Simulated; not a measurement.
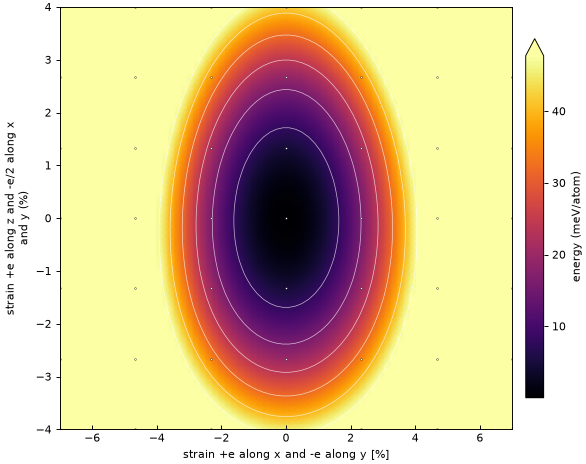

BN (P6_3mc, No. 186; 4 atoms in the cell). The energy is mapped over two homogeneous strains (x along [1 0 0], y along [1 2 0], z along [0 0 1] of the conventional cell). The first coordinate is: strain +e along x and -e along y; the second: strain +e along z and -e/2 along x and y. Relaxed at each point: the atoms inside the fixed cell. Grid: 7 × 7 points. Points are written as (first, second). Energies are in meV/atom, from the lowest grid point. All numbers below come from an electronic-structure code, DFT LDA, scalar-relativistic, plane waves, PAW. Settings: cutoff 520 eV, k-mesh 12×12×6 in the order of the run's cell vectors, gaussian smearing 0.05 eV, no spin polarisation.

The picture shows a smooth colour map with a few white contour lines, dots at the grid points, one colour for all values above the top of the scale. Between grid points the surface is interpolated.

**Where is the minimum, and how stiff is the crystal against these two strains (in GPa)?**

The interpolated minimum is at 0.0 % and 0.0 %. Divided by the cell volume of 23.0 Å³, the second derivatives of the energy there are about 1700 GPa along the first strain and 1500 GPa along the second, with a cross term of about 0 GPa (relaxed ions). Round the minimum the two coordinates are nearly uncoupled.

Time and hardware: the run behind this (4 atoms in its input) took 37 min on one thread of Arm Neoverse N1. The command was `dft run input.yaml --threads 1 --pin off --max-ram 2048MiB --backend cpu --events-out ev --progress --plain --runs-dir out`. The host was shared with other jobs. The program was a development build.
